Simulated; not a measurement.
## LaSb: an electron-density study

Space group Fm-3m.

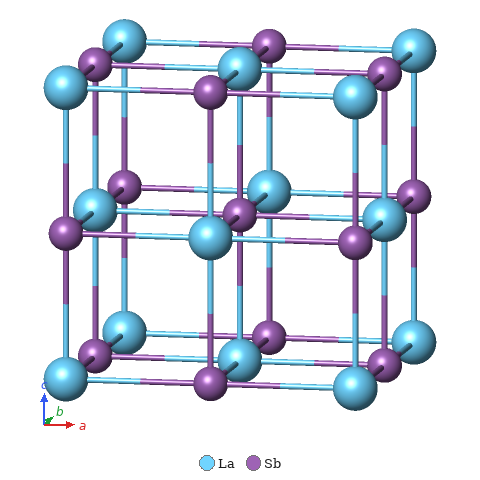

The conventional cell.

```cif
data_structure
_symmetry_space_group_name_H-M 'P 1'
_symmetry_Int_Tables_number 1
_cell_length_a 6.4900
_cell_length_b 6.4900
_cell_length_c 6.4900
_cell_angle_alpha 90.000
_cell_angle_beta 90.000
_cell_angle_gamma 90.000
_cell_volume 273.36
loop_
_atom_site_label
_atom_site_type_symbol
_atom_site_fract_x
_atom_site_fract_y
_atom_site_fract_z
_atom_site_occupancy
La1 La 0.00000 0.00000 0.00000 1
La2 La 0.50000 0.50000 0.00000 1
La3 La 0.50000 0.00000 0.50000 1
La4 La 0.00000 0.50000 0.50000 1
Sb1 Sb 0.50000 0.00000 0.00000 1
Sb2 Sb 0.00000 0.50000 0.00000 1
Sb3 Sb 0.00000 0.00000 0.50000 1
Sb4 Sb 0.50000 0.50000 0.50000 1
```

All numbers below come from DFT PBEsol, scalar-relativistic, plane waves, PAW.

Core electrons are frozen (PAW), so the maps are meaningful between the atoms, not at the nuclei.

Part 1: Bonding charge

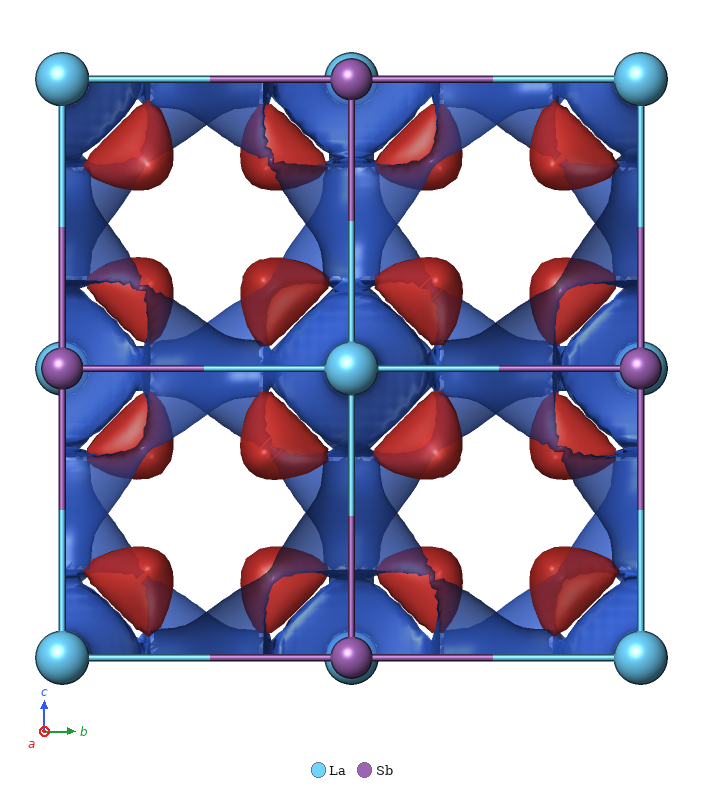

Density of the crystal less the sum of free-atom densities: blue surfaces at +0.02 and red ones at −0.02 e/Å³, in the conventional cell seen along the a axis (the regions close to the nuclei are left out). Cores are masked to 1.0 Å (La) and 0.9 Å (Sb).

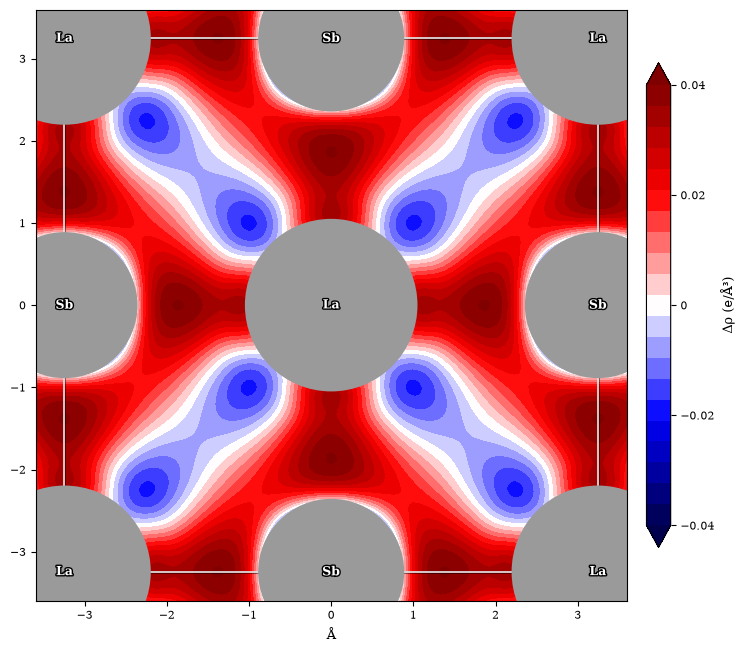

Second picture: a map on the (100) plane of the conventional cell, with grey discs over the atomic cores.

Question: Where does charge go when the atoms form this crystal?

Answer: La–Sb (3.25 Å): Δρ is +0.04 e/Å³ at the midpoint.
Over the whole cell, outside the masked cores, the largest gain, 0.04 e/Å³, lies 1.5 Å from an antimony nucleus and 1.7 Å from a lanthanum one, and the largest loss, 0.03 e/Å³, lies 1.4 Å from a lanthanum nucleus.
The rearranged charge, half the integral of |Δρ|, is about 0.23 e an atom.
Bader charges: La +1.45 and Sb −1.45 e.

Part 2: States by energy

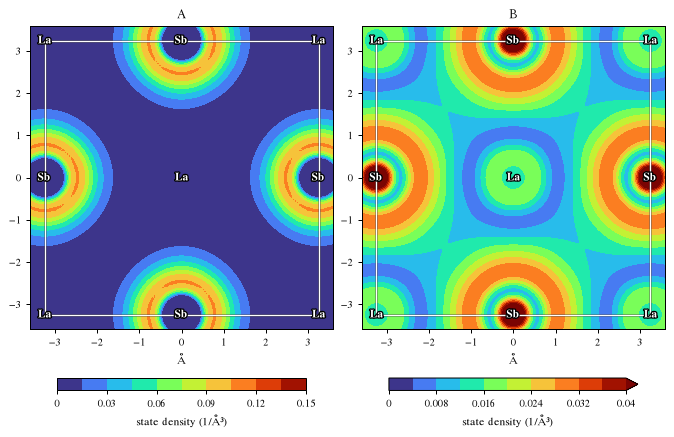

LaSb: densities of the states in two energy windows, on the (010) plane of the conventional cell.

Question: Match the panels to the energy ranges (zero at the Fermi level): −9.0 to −7.6 eV and −3.3 to −2.2 eV.

Answer: Panel A: −9.0 to −7.6 eV, a separate group of bands, mainly Sb 5s (75 %), La 5d (15 %) and La 6s (10 %).
Panel B: −3.3 to −2.2 eV, the lower third of the occupied valence band, mainly Sb 5p (55 %), La 5d (25 %) and La 6s (15 %).
The characters are Löwdin shares on a minimal set of atomic orbitals.

Part 3: Change of volume

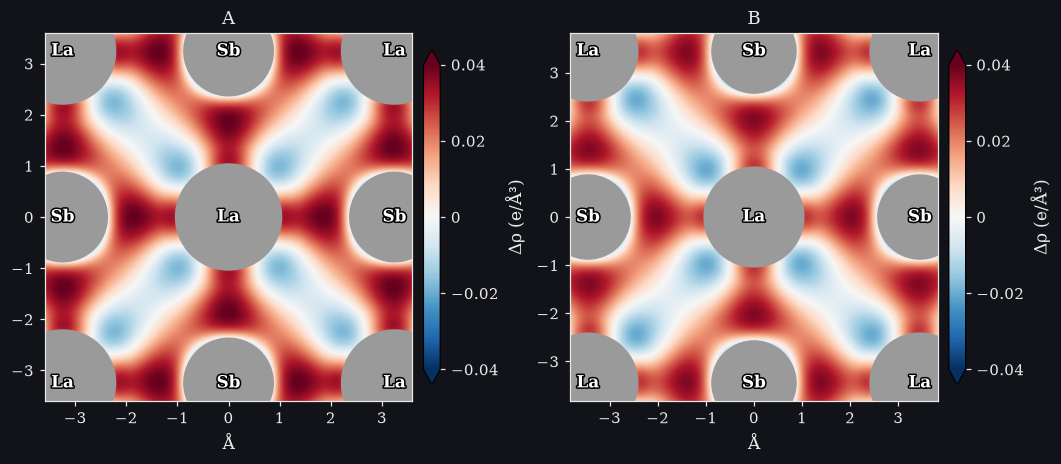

LaSb: deformation density on the (001) plane of the conventional cell at two volumes, with the same fractional coordinates and one colour scale. Grey discs cover the cores.

Question: How do the two volumes compare, and how does the bonding charge respond?

Answer: B is the larger cell: B has 120 % of the volume of A.
- From A to B, La–Sb goes from 3.25 to 3.45 Å, and Δρ at its midpoint from +0.04 to +0.03 e/Å³.
- The pressure is −0.9 GPa in A and −7.5 GPa in B.
- Bader charges in A: La +1.45 and Sb −1.45 e; in B: La +1.55 and Sb −1.55 e.
- The rearranged charge is 0.23 e an atom in A and 0.25 e in B.

Part 4: Moving an atom

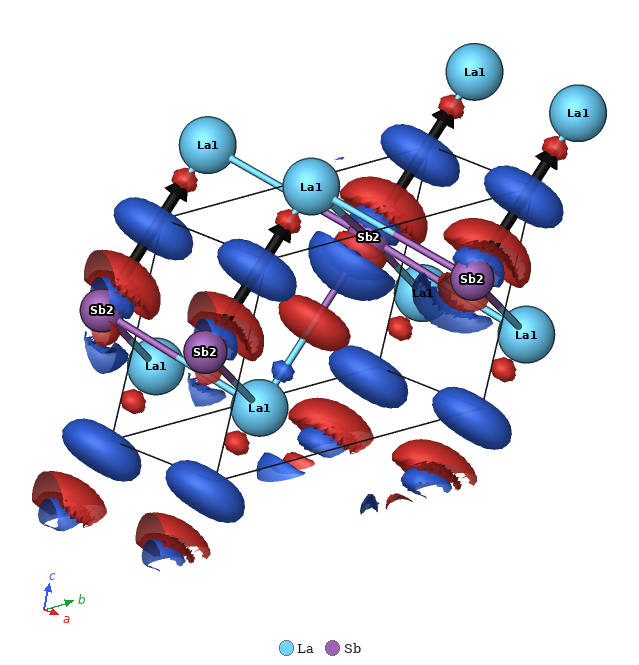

Sb2 was moved by 0.05 Å along [−1 1 1] in the axes of the cell drawn (arrow, not to scale). Change of the density less the rigid motion of the neutral atom's own density: blue surfaces at +0.003 and red ones at −0.003 e/Å³, in the cell of the calculation (origin moved) seen slightly off an axis.

Question: How do the electrons respond beyond following the atom?

Answer: About 0.04 e is rearranged in the cell. Outside the cores the largest gain lies at the edge of the masked core of Sb, and the largest loss lies there too, on other sides.

Question: What restoring force does the calculation give for this move?

Answer: The force on it changes by 0.18 eV/Å along the move, against it: a stiffness of about 3.6 eV/Å² for this sublattice shift.

Part 5: Putting it together

Charge passes from La (Pauling electronegativity 1.10) to Sb (2.05), the direction that the scale predicts. The two pressures give a mean stiffness −ΔP/Δln V of about 36 GPa over this range, with the atoms held at their fractional positions.

Run times: 19 s (base cell), 7.8 s (state densities), 19 s (scaled cell) and 39 s (moved atom), on 1 thread of Arm Neoverse N1, on a shared host.
